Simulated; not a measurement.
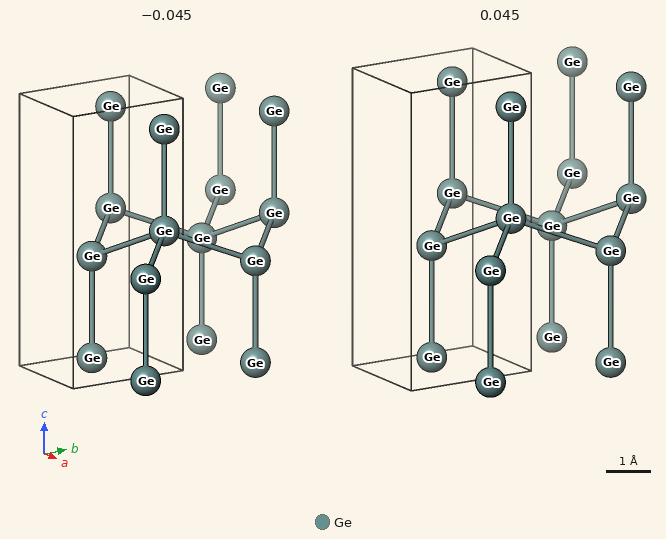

Solid Ge (set up in P6_3/mmc), under equal strain along all axes (cell held, atoms relaxed), with energies (extrapolated to zero smearing) counted from the relaxed crystal, which is the row at zero. The picture shows the first and the last member. A ball-and-stick model of the cell of the calculation, repeated 2 × 2 × 1 with one cell outlined, seen slightly off an axis.

Computed with an electronic-structure code: DFT PBEsol, scalar-relativistic, plane waves, PAW. Settings: plane-wave cutoff 420 eV; k-point mesh 18 × 18 × 8; occupations gaussian; smearing width 0.1 eV; no spin polarisation; atoms relaxed in a fixed cell; force threshold 0.008 eV/Å.

| strain | energy (meV/atom) | a (Å) | c (Å) |
| --- | --- | --- | --- |
| −0.045 | 104.03 | 3.817 | 6.300 |
| −0.03 | ? | ? | ? |
| −0.015 | 10.17 | 3.937 | 6.497 |
| 0.0 | 0.00 | 3.997 | 6.596 |
| 0.015 | 9.38 | 4.057 | 6.695 |
| 0.03 | 35.30 | 4.117 | 6.794 |
| 0.045 | 75.07 | 4.177 | 6.893 |

Q: Estimate the missing row from the others, and compare with the calculation.

A: A parabola through three neighbouring rows (−0.045, −0.015, 0.0) gives, with Lagrange weights, (0.3333)(104.03) + (1.0000)(10.17) + (−0.3333)(0.00) = 44.84 meV/atom. The calculation gives 43.48 meV/atom (a = 3.877 Å, c = 6.398 Å). The estimate is 1.36 meV/atom too high. From the first member to the last: Ge–Ge 2.354 → 2.585 Å, Ge–Ge 2.343 → 2.561 Å.

The whole series:

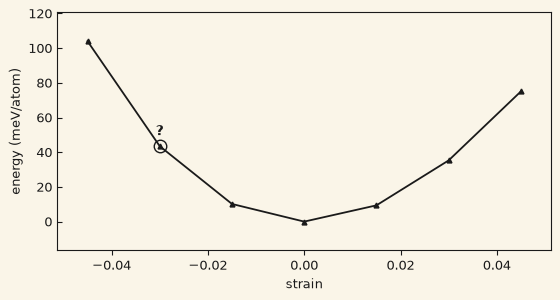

Each member starts from this one structure; whether another phase lies lower wasn't checked.

Wall time of the runs with 4 atoms in the input, where recorded: PBEsol single point, 22 s on one thread of Intel Xeon Platinum 8488C (Sapphire Rapids); PBEsol relaxation (6 runs), 49 to 67 s each on one thread of Arm Neoverse V2. Launch command: `dft run input.yaml --threads 1 --pin off --max-ram 2560MiB --backend cpu --events-out ev --progress --plain --runs-dir out`. The times give a sense of scale, and aren't a controlled comparison. The hosts were shared, and the program was a development build.
